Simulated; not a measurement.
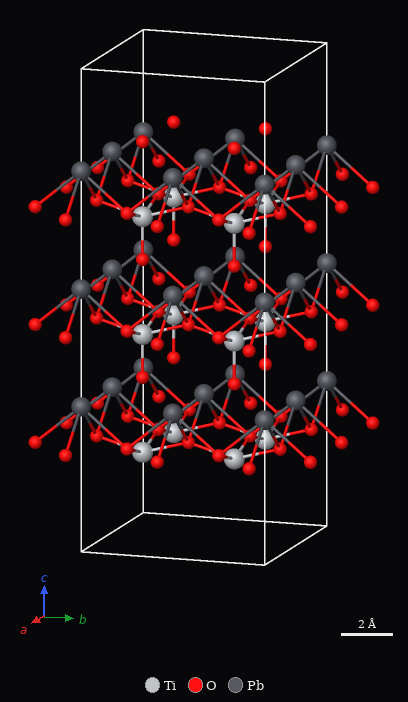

*The input geometry (ball-and-stick view of the 2 × 2 repeat of the cell, with the vacuum cut short, seen slightly off an axis; bonded neighbours outside the cell are drawn too). An atom can appear more than once, as a periodic image.*

Run report: TiPbO3, single-point calculation (part 1 of 2)

- system: TiPbO3 (slab, 15 atoms in the cell)
- method: DFT PBE, scalar-relativistic, plane waves, PAW, no spin polarisation

The structure derives from an entry of the Crystallography Open Database. It belongs to a series of runs on one base structure; here: (0 0 1) slab cut from the bulk. Figures and captions count atoms from 1; the log counts them from 0 in places.

**The input**
```yaml
crystal:
  lattice:
    - [3.839364578, 0.0, 0.0]
    - [0.0, 3.839364578, 0.0]
    - [0.0, 0.0, 27.5968108054]
  atoms:
    - { symbol: Ti, position: [0.5, 0.5, 0.2717705337] }
    - { symbol: O, position: [0.5, 0.0, 0.2910100774] }
    - { symbol: O, position: [0.0, 0.5, 0.2910100774] }
    - { symbol: Pb, position: [0.0, 0.0, 0.3481585863] }
    - { symbol: O, position: [0.5, 0.5, 0.3818884315] }
    - { symbol: Ti, position: [0.5, 0.5, 0.4449410511] }
    - { symbol: O, position: [0.5, 0.0, 0.4641805948] }
    - { symbol: O, position: [0.0, 0.5, 0.4641805948] }
    - { symbol: Pb, position: [0.0, 0.0, 0.5213291038] }
    - { symbol: O, position: [0.5, 0.5, 0.5550589489] }
    - { symbol: Ti, position: [0.5, 0.5, 0.6181115685] }
    - { symbol: O, position: [0.5, 0.0, 0.6373511123] }
    - { symbol: O, position: [0.0, 0.5, 0.6373511123] }
    - { symbol: Pb, position: [0.0, 0.0, 0.6944996212] }
    - { symbol: O, position: [0.5, 0.5, 0.7282294663] }
basis:
  ecutwfc: 420
kpoints:
  mp_grid: { grid: [7, 7, 1] }
hamiltonian:
  xc: pbe
scf:
  occupations: { method: gaussian, width: 0.05 }
output:
  forces: true
  eigenvalues: true
  write_density: true
  write_potential: true
  elf: true
  volumetric_format: npy
efield:
  axis: 3
  dipole_correction: true
  ramp_width: 0.04
```

Hardware: 4 threads of Arm Neoverse N1, 24 GiB of memory available, shared host.

Run as:
```bash
dft run input.yaml --threads 4 --pin off --max-ram 9216MiB --backend cpu --events-out ev --progress --plain --runs-dir out
```

**What the program printed**
```
Engine: dft, aarch64-unknown-linux-gnu
Pseudopotentials: kind: paw
Pseudopotential: Ti, paw, valence charge 12, recommended cutoff 420 eV (normal), Ti.paw
Pseudopotential: O, paw, valence charge 6, recommended cutoff 420 eV (normal), O.paw
Pseudopotential: Pb, paw, valence charge 14, recommended cutoff 420 eV (normal), Pb.paw
Functional definition: PBE
  parameter kappa = 0.804
  parameter beta = 0.06672455060314922
  exchange = pbe_x(kappa = kappa, mu = beta*pi^2/3)
  correlation = pbe_c(beta = beta)
Crystal: 15 atoms, lattice volume = 406.797 Å³
Basis set: ecut = 420 eV, 7989 PW (Γ), exchange–correlation on 54×54×384 points (8 copies of the dense FFT grid, shifted against one another)
Bands: 81, of which v1, the nominal top of the filled ones, is band 66 counted from 1 (65 counted from 0)
Symmetry: 8 space group operations
Space group: P4mm (ITA 99), of the structure as read, at distance tolerance 7.4e-5 Å
k-points: 10 of 49
Non-local potential: Ti, projectors of the file, l = 0: 3, l = 1: 2, l = 2: 3, l = 3: 1
Non-local potential: O, projectors of the file, l = 0: 2, l = 1: 2, l = 2: 1
Non-local potential: Pb, projectors of the file, l = 0: 2, l = 1: 2, l = 2: 2, l = 3: 2
PAW form: soft (Blöchl's): semilocal exchange-correlation on the pseudo side does not see the compensation charge
PAW one-centre angular grid: Ti, 590 points (default); XC on 64 Gauss nodes
PAW one-centre angular grid: O, 110 points (default); XC on 64 Gauss nodes
PAW one-centre angular grid: Pb, 590 points (default); XC on 64 Gauss nodes
Initial density: superposition of atomic densities (neutral atoms: chi_scale 0, normalization atom), corrected by the library's trained network
Initial wavefunctions: pseudopotential atomic-orbital guess
Functional: x = pbe(κ = 0.804, μ = 0.2195149727645171), c = pbe(β = 0.06672455060314922)
SCF iter   1: F=—  HF=-48331.862570 eV  |F-HF|=—  |Δ(HF+E_count)|=         —  Δρ=7.46e-3  dr2=5.41e-1  ethr=1.77e-3  p=-0.322 e·Å  D=-1.43e-1 V/Å  ΔV_dip=3.95 eV  dr2_dipole=2.11e-1  V_vac-E_F(+/−)=7.35/3.40 eV  ⟨swp⟩=7.2  Hψ=3708  notcnv=0  defer=12
efield: sawtooth ramp at fractional position 0.9800 (placed from the atoms, in the widest stretch of the axis that holds none; the zero of the levels goes with the place), width 0.0400; the density the first Hamiltonian is built on has a dipole p = -0.322 e·Å; the dipole correction subtracts the counter field D = -1.43e-1 V/Å, which shifts the + side's vacuum level by +3.95 eV against the − side's; the planar-averaged density in the ramp window peaks in size at 6.8e-5 e/Å³
preconditioner: auto → LDOS  [insulator: Δε(μ)=0.112 eV  Ē_g=11.917 eV  σ=0.050 eV  W_gap=0.86  n_scr=70 (ndim 8)  ℏωp=19.1 eV  f_vac=0.456  D(μ)=3.12/eV (n_scr^D=10)  ε∞_Penn≈3.6  β→1.0]
SCF iter   2: F=—  HF=-48331.861149 eV  |F-HF|=—  |Δ(HF+E_count)|=   1.42e-3  Δρ=9.24e-3  dr2=1.46e0  ethr=4.10e-4  p=-0.279 e·Å  D=-1.24e-1 V/Å  ΔV_dip=3.43 eV  dr2_dipole=1.11e0  V_vac-E_F(+/−)=7.29/3.86 eV  ⟨swp⟩=2.0  Hψ=1016  notcnv=0  defer=77  recentre
SCF iter   3: F=—  HF=-48331.849621 eV  |F-HF|=—  |Δ(HF+E_count)|=   1.15e-2  Δρ=3.73e-3  dr2=2.39e-1  ethr=4.10e-4  p=-0.286 e·Å  D=-1.27e-1 V/Å  ΔV_dip=3.51 eV  dr2_dipole=1.42e-1  V_vac-E_F(+/−)=7.26/3.76 eV  ⟨swp⟩=2.0  Hψ=898  notcnv=0  defer=77
SCF iter   4: F=—  HF=-48331.847526 eV  |F-HF|=—  |Δ(HF+E_count)|=   2.10e-3  Δρ=1.50e-3  dr2=3.76e-2  ethr=1.81e-4  p=-0.273 e·Å  D=-1.21e-1 V/Å  ΔV_dip=3.35 eV  dr2_dipole=2.29e-2  V_vac-E_F(+/−)=7.23/3.88 eV  ⟨swp⟩=1.2  Hψ=898  notcnv=0  defer=77
SCF iter   5: F=—  HF=-48331.847479 eV  |F-HF|=—  |Δ(HF+E_count)|=   4.69e-5  Δρ=1.02e-3  dr2=9.31e-3  ethr=2.85e-5  p=-0.271 e·Å  D=-1.20e-1 V/Å  ΔV_dip=3.32 eV  dr2_dipole=3.55e-3  V_vac-E_F(+/−)=7.24/3.91 eV  ⟨swp⟩=1.9  Hψ=944  notcnv=0  defer=77
SCF iter   6: F=—  HF=-48331.846998 eV  |F-HF|=—  |Δ(HF+E_count)|=   4.81e-4  Δρ=3.37e-4  dr2=6.53e-4  ethr=7.06e-6  p=-0.269 e·Å  D=-1.20e-1 V/Å  ΔV_dip=3.30 eV  dr2_dipole=2.32e-5  V_vac-E_F(+/−)=7.24/3.93 eV  ⟨swp⟩=2.0  Hψ=965  notcnv=0  defer=76
SCF iter   7: F=—  HF=-48331.847036 eV  |F-HF|=—  |Δ(HF+E_count)|=   3.85e-5  Δρ=1.95e-4  dr2=2.64e-4  ethr=4.95e-7  p=-0.269 e·Å  D=-1.20e-1 V/Å  ΔV_dip=3.30 eV  dr2_dipole=5.92e-5  V_vac-E_F(+/−)=7.24/3.94 eV  ⟨swp⟩=2.1  Hψ=1113  notcnv=0  defer=76
SCF iter   8: F=—  HF=-48331.847037 eV  |F-HF|=—  |Δ(HF+E_count)|=   6.25e-7  Δρ=9.51e-5  dr2=6.18e-5  ethr=2.00e-7  p=-0.269 e·Å  D=-1.20e-1 V/Å  ΔV_dip=3.30 eV  dr2_dipole=1.11e-5  V_vac-E_F(+/−)=7.24/3.94 eV  ⟨swp⟩=2.0  Hψ=971  notcnv=0  defer=76
SCF iter   9: F=—  HF=-48331.846996 eV  |F-HF|=—  |Δ(HF+E_count)|=   4.02e-5  Δρ=6.63e-5  dr2=4.66e-5  ethr=4.68e-8  p=-0.269 e·Å  D=-1.20e-1 V/Å  ΔV_dip=3.30 eV  dr2_dipole=2.28e-5  V_vac-E_F(+/−)=7.25/3.94 eV  ⟨swp⟩=2.0  Hψ=1020  notcnv=0  defer=76
SCF iter  10: F=—  HF=-48331.846996 eV  |F-HF|=—  |Δ(HF+E_count)|=   2.08e-7  Δρ=2.96e-5  dr2=6.48e-6  ethr=3.53e-8  p=-0.269 e·Å  D=-1.20e-1 V/Å  ΔV_dip=3.30 eV  dr2_dipole=2.63e-6  V_vac-E_F(+/−)=7.25/3.94 eV  ⟨swp⟩=2.0  Hψ=914  notcnv=0  defer=76
SCF iter  11: F=—  HF=-48331.846998 eV  |F-HF|=—  |Δ(HF+E_count)|=   2.01e-6  Δρ=9.56e-6  dr2=1.01e-6  ethr=4.91e-9  p=-0.269 e·Å  D=-1.20e-1 V/Å  ΔV_dip=3.30 eV  dr2_dipole=3.95e-7  V_vac-E_F(+/−)=7.25/3.95 eV  ⟨swp⟩=2.1  Hψ=1030  notcnv=0  defer=76
SCF iter  12: F=—  HF=-48331.846999 eV  |F-HF|=—  |Δ(HF+E_count)|=   2.38e-7  Δρ=5.04e-6  dr2=3.40e-7  ethr=7.66e-10  p=-0.269 e·Å  D=-1.20e-1 V/Å  ΔV_dip=3.30 eV  dr2_dipole=1.43e-7  V_vac-E_F(+/−)=7.25/3.95 eV  ⟨swp⟩=2.0  Hψ=1002  notcnv=0  defer=76
SCF iter  13: F=-48331.846999 eV  HF=-48331.846999 eV  |F-HF|=3.27e-8  |Δ(HF+E_count)|=   1.44e-7  Δρ=2.47e-6  dr2=4.97e-8  ethr=7.58e-11  p=-0.269 e·Å  D=-1.20e-1 V/Å  ΔV_dip=3.30 eV  dr2_dipole=8.18e-9  V_vac-E_F(+/−)=7.25/3.95 eV  ⟨swp⟩=17.7  Hψ=7386  notcnv=0
SCF 1 converged in 13 iterations: F = -48331.846999 eV  dr2 = 4.97e-8
  greatest PAW one-centre occupation: 0.999 electrons in one spin orbital (limit 2), on the Ti atom at site 10 (counted from 0), in its partial waves of l = 0
```

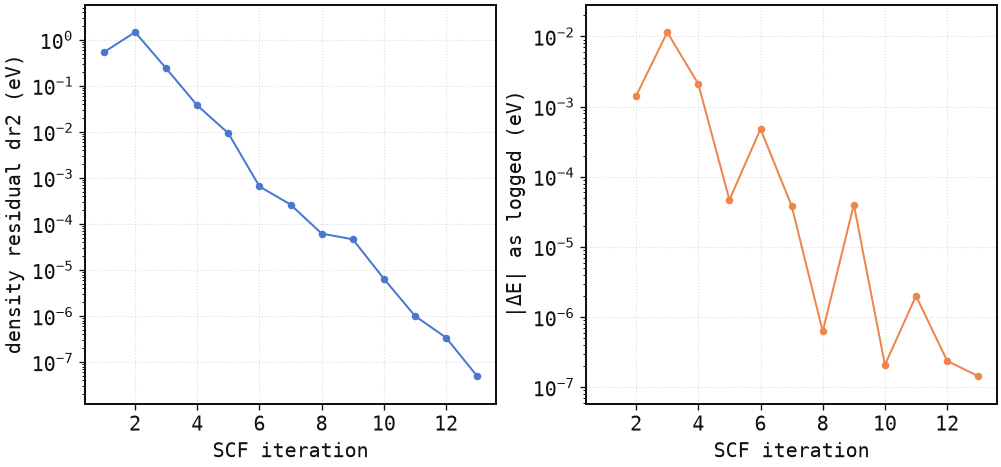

*Convergence of the self-consistent field: density residual dr2 and size of the energy change against the SCF iteration.*

The residual comes down, with one marked jump up, by a factor of about 2.5, at step 2.

```
WARN: The output density's exchange-correlation potential varies sharply where the density is thin. Do not read a vacuum level from v_tot or v_xc, or from such a field of the output density. On a cell that repeats whose density bears no net charge and no dipole along the vacuum's axis use v_es (v_loc + v_h of the components); under efield.dipole_correction with no amplitude use v_es + v_field, which holds any external_charges[].barrier, or the levels of the report's work_function block, which leave it out; under a non-zero efield.amplitude the vacuum is tilted and has no level; on a cell that repeats and bears such a dipole with no correction it is tilted too, and efield.dipole_correction with no amplitude gives each side of its ramp a level where efield: is served; in a cell that repeats whose density bears a net charge (total_charge, or a fill off its count) it is curved and has none; of a slab under crystal.periodic whose density bears no net charge use v_es, which has a level on each side, short of where the two are joined; of another it falls or rises all the way out and has none; of a slab beside external_charges read slab_vacuum_level instead, which it has where they leave it neutral. The grid or the basis barely resolves most such structure, and the values can differ between equally converged runs; as a rule a tighter scf.convergence.dr2_threshold does not remove it. Where the density itself ripples (under the LDA too) a higher basis.ecutwfc lessens it. The files hold the spikes' plane waves up to the density's cutoff. Files: v_tot_of_output_density and the like, and their columns of v_z.tsv (output.write_potential); v_xc_of_output_density and the like, and their columns of v_comp_z.tsv (output.write_potential_components). Measured: with its Gaussian average of σ = 0.25 Å subtracted twice, the exchange-correlation potential is over 0.1 eV at 67 of the grid points where the equally averaged density (valence and model cores) is under 1e-3 e/Å³, and 0.195 eV at the most among them, at an averaged density of 8.0e-7 e/Å³. The input density's (outcome.potential() and, of a run that writes arrays, v_tot and v_xc) is over 0.1 eV, so measured, at 216 points of its own thin density, 0.140 eV at the most. See output.write_potential in the manual, Limitations
SCF converged after 13 iterations
Free energy (F): -48331.846999 eV
Harris-Foulkes:  -48331.846999 eV  (|F-HF|=3.27e-8)
Internal energy: -48331.839346 eV  (E = F + TS)
E sigma→0 (E₀):  -48331.843173 eV
Entropy (-TS):   -0.007652 eV (-0.510 meV/atom)
Fermi energy:    2.318555 eV
Dipole field:    D = -0.119721 V/Å  (p = -0.269144 e·Å, saw-weighted, corrected)
Work function:   Φ+ = 7.2491 eV   Φ− = 3.9452 eV
Levels:          The Fermi level and band energies are counted from a zero that moves with the ramp; work functions are not
--- Per-component energies (eV) ---
  E_band       = -1682.817909
  E_kinetic    = 3238.153257
  E_local      = -126364.671864  (includes V_loc(G=0)·N_el)
  E_nonlocal   = 1497.337647
  E_hartree    = 61686.620044
  E_xc         = -1617.223606
  E_vxc        = -1607.424251  (∫ρ·V_xc dr)
  E_paw        = -35767.829033  (= ΣΔE_a)
  E_vpaw       = -1814.948738  (= ΣTr[D̂ρ^β])
  E_aug_tail   = 0.022362  (compensation charges beyond the density's cutoff)
  E_efield     = 0.016111  (sawtooth field / dipole correction)
  E_vefield    = -4.542826  (∫n·V_field dr)
  E_ewald      = 48995.735735
  E_smearing   = -0.007652  (= −TS)
  E_closure    = -0.000000  (closes the sum)
  Σ components = -48331.846999   (vs F -48331.846999, Δ=0.00e0)
```

Time and hardware: the PBE single point behind this (15 atoms in its input) took 27 s of wall time on 4 threads of Arm Neoverse N1. The machine was shared with other jobs. The program was a development build.
